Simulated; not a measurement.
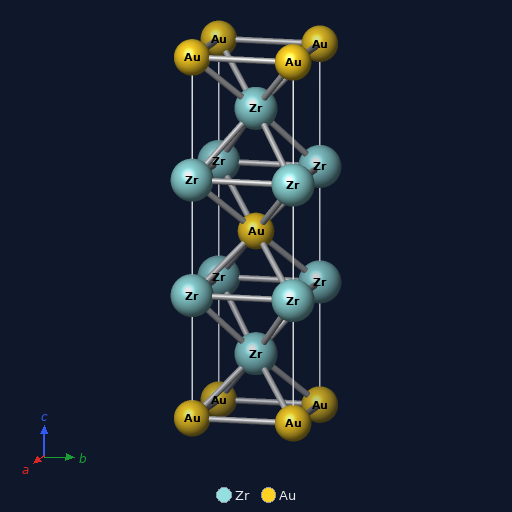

System: Zr₂Au, space group I4/mmm (No. 139). The picture shows the conventional cell.

Structure:
```cif
data_structure
_symmetry_space_group_name_H-M 'P 1'
_symmetry_Int_Tables_number 1
_cell_length_a 6.1980
_cell_length_b 6.1980
_cell_length_c 6.1980
_cell_angle_alpha 149.390
_cell_angle_beta 149.390
_cell_angle_gamma 43.837
_cell_volume 61.56
loop_
_atom_site_label
_atom_site_type_symbol
_atom_site_fract_x
_atom_site_fract_y
_atom_site_fract_z
_atom_site_occupancy
Zr1 Zr 0.34000 0.34000 0.00000 1
Zr2 Zr 0.66000 0.66000 0.00000 1
Au1 Au 0.00000 0.00000 0.00000 1
```

Input of one of the runs behind the figure:
```
crystal:
  lattice:
    - [-1.6468347528, 1.6468347528, 5.78808058]
    - [1.6468347528, -1.6468347528, 5.78808058]
    - [1.6468347528, 1.6468347528, -5.78808058]
  atoms:
    - { symbol: Zr, position: [0.34, 0.34, 0.0] }
    - { symbol: Zr, position: [0.66, 0.66, 0.0] }
    - { symbol: Au, position: [0.0, 0.0, 0.0] }
kpoints:
  mp_grid: { grid: [17, 17, 17] }
  band_path:
    path:
      - [0.0, 0.0, 0.0]
      - [0.0, 0.0, 0.5]
      - [0.25, 0.25, 0.25]
      - [0.0, 0.5, 0.0]
      - [0.0, 0.0, 0.0]
      - [0.5, 0.5, -0.5]
      - [0.270238155, 0.729761845, -0.270238155]
      - [-0.270238155, 0.270238155, 0.270238155]
      - [0.0, 0.0, 0.0]
    npoints: 5
scf:
  occupations: { method: fermi_dirac, width: 0.05 }
hamiltonian:
  xc: pbesol
  pseudopotentials: { kind: all_electron, lapw: { basis_error: 0.0005 } }
output:
  forces: true
  stress: true
  eigenvalues: true
```

Run as:
```bash
dft run input.yaml --threads 1 --pin off --max-ram 4096MiB --backend cpu --events-out ev --progress --plain --runs-dir out
```

Calculation: periodic Kohn-Sham DFT of a crystal at fixed atoms, scaled to the stated factor times the given cell; pressure positive in compression, energy less spherical unpolarised free atoms. Level: PBEsol, no spin-orbit coupling.

| setting | value |
| --- | --- |
| method | all-electron LAPW |
| relativity | scalar |
| k mesh | 17×17×17 |
| occupations | Fermi–Dirac |
| smearing width | 0.05 eV |
| basis error target | 0.5 (meV/atom) |
| nucleus | Gaussian |

V(given) is 20.52 Å³/atom.

Describe the result: the energy less free atoms and pressure against V/V(given). The V/V(given) takes the values 0.96, 0.99, 1.02, 1.06.

The energy less free atoms is −6.9622 eV/atom at V/V(given) 0.96 and −6.9475 eV/atom at 1.06; the lowest computed point is at V/V(given) 0.99 (−6.9753 eV/atom), and no other minimum shows. The pressure falls from 5.7 GPa at V/V(given) 0.96 to −6.9 GPa at 1.06, and changes sign near 1.00.

| V/V(given) | energy less free atoms (eV/atom) | pressure (GPa) |
| --- | --- | --- |
| 0.96 | −6.9622 | 5.7 |
| 0.99 | −6.9753 | 1.2 |
| 1.02 | −6.9724 | −2.6 |
| 1.06 | −6.9475 | −6.9 |

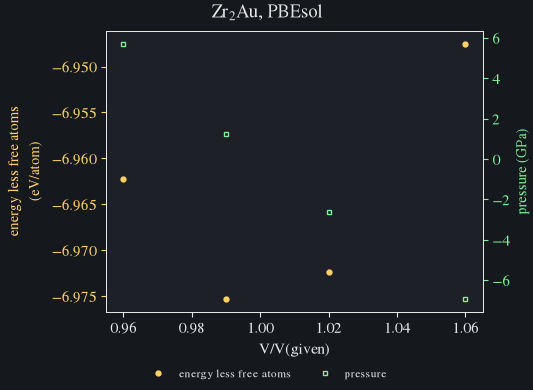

Caveats: no spin-orbit coupling on heavy atoms; the atomic fractions, and in a volume scan the shape, are frozen while scaling, which makes layered, chain and framework solids too stiff.

Time and hardware: 4 timed runs behind this (inputs of 3 atoms) took 7.1 to 8.3 min of wall time each, on one thread of Arm Neoverse V1. The hosts were shared, and the program was a development build.
